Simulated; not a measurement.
```cif
data_structure
_symmetry_space_group_name_H-M 'P 1'
_symmetry_Int_Tables_number 1
_cell_length_a 4.0060
_cell_length_b 4.0060
_cell_length_c 4.0060
_cell_angle_alpha 90.000
_cell_angle_beta 90.000
_cell_angle_gamma 90.000
_cell_volume 64.29
loop_
_atom_site_label
_atom_site_type_symbol
_atom_site_fract_x
_atom_site_fract_y
_atom_site_fract_z
_atom_site_occupancy
Ba1 Ba 0.50000 0.50000 0.50000 1
Ti1 Ti 0.00000 0.00000 0.00000 1
O1 O 0.50000 0.00000 0.00000 1
O2 O 0.00000 0.50000 0.00000 1
O3 O 0.00000 0.00000 0.50000 1
```

Space group Pm-3m.

Level of theory: DFT PBE, scalar-relativistic, plane waves, PAW.

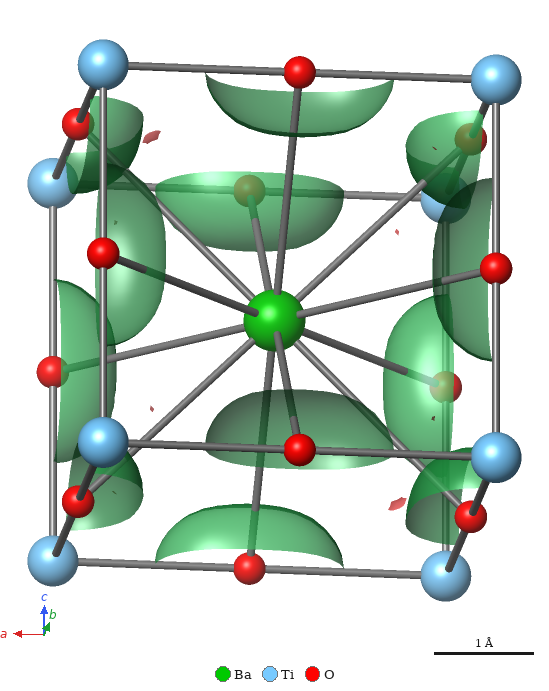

BaTiO3. Deformation density (self-consistent density less superposed neutral spherical atoms): green surfaces at +0.1 and red ones at −0.1 e/Å³, in the conventional cell seen at an oblique angle (the regions close to the nuclei are left out). Cores are masked to 1.0 Å (Ba), 1.0 Å (Ti) and 0.6 Å (O).

The plotted fields are those of the smooth pseudo-waves, so they aren't physical inside the PAW spheres.

> Read the map: where is density gained and where lost?

O–Ti (2.00 Å): Δρ is +0.09 e/Å³ at the midpoint (inside or at the edge of a masked core, so read it with care).
Ba–O (2.83 Å): Δρ is −0.007 e/Å³ at the midpoint, so little or no bond charge builds up halfway.
Ba–Ti (3.47 Å): Δρ is −0.04 e/Å³ at the midpoint.
Over the whole cell, outside the masked cores, the largest gain, 0.2 e/Å³, lies 0.7 Å from an oxygen nucleus and 1.3 Å from a titanium one, and the largest loss lies at the edge of the masked core of Ti.
The rearranged charge, half the integral of |Δρ|, is about 0.25 e an atom.
Bader charges: Ba +1.53, Ti +2.22 and O −1.25 e.

> Metal or insulator at this level?

It is gapped, with a Kohn–Sham gap of 1.8 eV on the k-point mesh.

Run time: the run behind this (5 atoms in its input) took 25 s (wall time) on one thread of Arm Neoverse V2, with a peak memory of 0.36 GiB. The command was `dft run input.yaml --threads 1 --pin off --max-ram 3072MiB --backend cpu --events-out ev --progress --plain --runs-dir out`. The host was shared, so the time is rough. The program was a development build.
